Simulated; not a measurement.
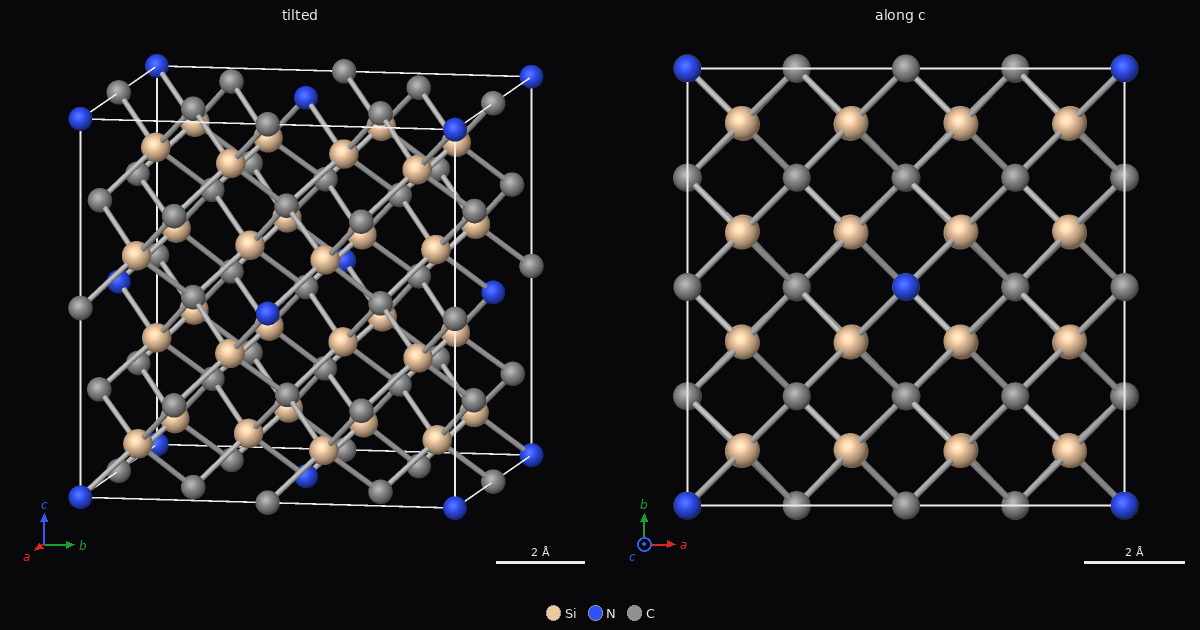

Drawn in the ball-and-stick manner and seen slightly off an axis and along the c axis. One conventional unit cell is framed, with atoms on its boundary repeated.

Counted as bonded: C–Si up to 2.17 Å, N–Si up to 2.11 Å (cut-off distances).

The composition is Si8C7N.

> Give the coordination environment of C.

Four Si in a tetrahedral arrangement at about 1.9 Å.

> Describe the bonded network.

The bonds build a three-dimensional framework.

Its origin is a structure listed in the Materials Project, repeated into a supercell with a point defect put in. The atoms were relaxed in a fixed cell with DFT PBE, scalar-relativistic, plane waves, PAW.

The PBE relaxation behind this (16 atoms in its input) took 37 s of wall time on 4 threads of AMD EPYC (Zen 3), with a peak memory of 0.58 GiB. The host was shared with other jobs. The program was a development build.
